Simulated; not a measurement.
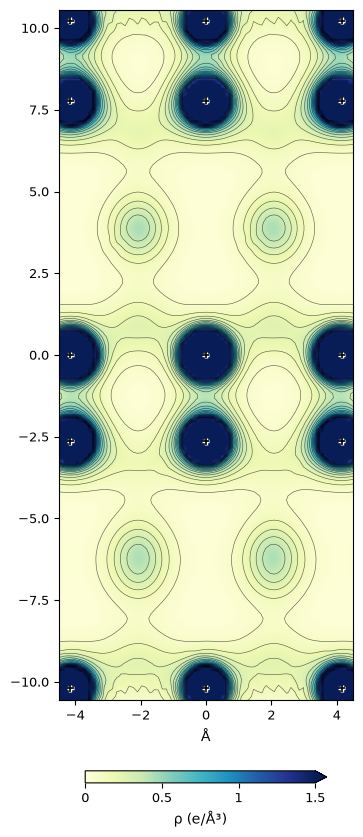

The valence electron density on a plane through atoms (crosses mark nuclei in the plane).

Method: DFT PBEsol, scalar-relativistic, plane waves, PAW.

Candidates:
A. InGaAs₂, a = 4.15 Å, b = 4.15 Å, c = 20.42 Å, α = 90.00°, β = 90.00°, γ = 120.00°. Space group R3m; a structure from a database of computed crystals, not necessarily the ambient phase.
B. Rb, a = 5.61 Å, b = 7.79 Å, c = 8.09 Å, α = 90.00°, β = 90.00°, γ = 90.00°. Space group Fmmm; changed on purpose from its base cell (strain +0.0375 x Voigt [0, 0, 0, 1, 0, 0], atoms carried along); computed without spin polarisation.
C. HCl, a = 3.97 Å, b = 3.97 Å, c = 5.20 Å, α = 90.00°, β = 90.00°, γ = 90.00°. Space group I4/mmm; changed on purpose from its base cell (strain +0.025 along x and y, -0.050 along z, atoms carried along); computed pressure about −10 GPa in this cell.

**Which system is this?**

Candidate A: InGaAs₂ on the (010) plane of the conventional cell, which holds In, Ga and As. Ga–As (2.45 Å): ρ is about 0.49 e/Å³ halfway. In–As (2.63 Å): the density is about 0.41 e/Å³ at the midpoint.

Run times: 3 timed runs behind this (PBEsol single point) needed 9.2 to 42 s of wall time each, on 1 to 2 threads of Arm Neoverse V1 or Arm Neoverse V2. Launch command of the longest: `dft run input.yaml --threads 2 --pin off --max-ram 5120MiB --backend cpu --events-out ev --progress --plain --runs-dir out`. The hosts were shared with other jobs. The program was a development build.
